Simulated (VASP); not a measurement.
The compound is AlGaP₂ (space group P-4m2, No. 115), taken as a cell listed in the Materials Project, as set up for an electronic-structure calculation.

```cif
data_structure
_symmetry_space_group_name_H-M 'P 1'
_symmetry_Int_Tables_number 1
_cell_length_a 3.8655
_cell_length_b 3.8655
_cell_length_c 5.4556
_cell_angle_alpha 90.000
_cell_angle_beta 90.000
_cell_angle_gamma 90.000
_cell_volume 81.52
loop_
_atom_site_label
_atom_site_type_symbol
_atom_site_fract_x
_atom_site_fract_y
_atom_site_fract_z
_atom_site_occupancy
Ga1 Ga 0.00000 0.00000 0.00000 1
P1 P 0.50000 0.00000 0.74961 1
P2 P 0.00000 0.50000 0.25039 1
Al1 Al 0.50000 0.50000 0.50000 1
```

Bonds are taken as Al–P below 2.7 Å and Ga–P below 2.7 Å; no other contact counts. The graph is simplified in the usual way: terminal and isolated atoms are pruned, two-connected atoms become edges.

Derive the underlying net.

The result is a uninodal 4-connected, three-periodic net: Ga, P and Al are 4-connected nodes. It is the dia net, known from diamond, zinc blende and cristobalite. It is a single net, without interpenetration.

```
        node  links  point symbol     coordination sequence
Ga, P and Al      4           6^6  4 12 24 42 64 92 124 162
```

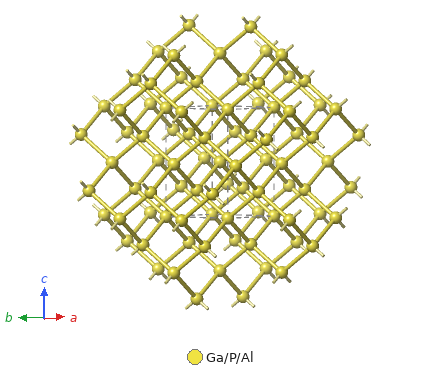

Nodes are coloured by topological kind. Short stubs are edges that leave the cut-out.

Cost: the PBE single point behind this (4 atoms in its input) took 21 s on one MPI rank of AMD EPYC 9R45 (Zen 5). Command: `mpirun -np 1 vasp_std > vasp.out`. The host was shared, so the time is rough.
